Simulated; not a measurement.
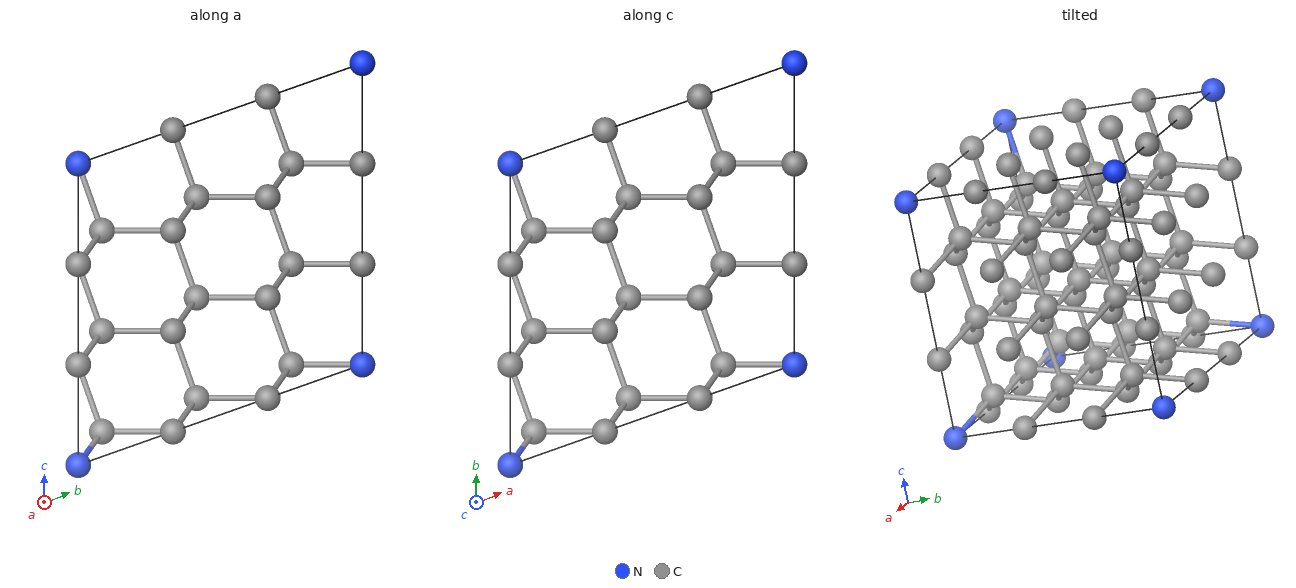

A ball-and-stick picture of a crystal structure, seen along the a axis, along the c axis and slightly off an axis. Atoms at the boundary of the simulation cell (the box) are drawn once for each face, edge or corner they touch. Cell: a = 7.566 Å, b = 7.566 Å, c = 7.566 Å, α = 60.00°, β = 60.00°, γ = 60.00°.

State composition, symmetry and coordination.

Its composition is C53N. The space group is F-43m (No. 216); the lattice is face-centred cubic. Cell content 53 C, 1 N; Z = 1. Each N is bonded to four C in a tetrahedral arrangement at about 1.5 Å. By contacts within bonding range, the coordination numbers are C 4. The bonds build a three-dimensional framework.

Starting structure: a measured structure from the Crystallography Open Database, repeated into a supercell with a point defect put in. Earlier steps of the study may have refined or changed the cell and positions. It was run through an electronic-structure code as a DFT input.

Cost: the run behind this (54 atoms in its input) took 39 s of wall time on one thread of Arm Neoverse V1. Command: `dft run input.yaml --threads 1 --pin off --max-ram 3072MiB --backend cpu --events-out ev --progress --plain --runs-dir out`. The host was shared, so the time is rough. The program was a development build.
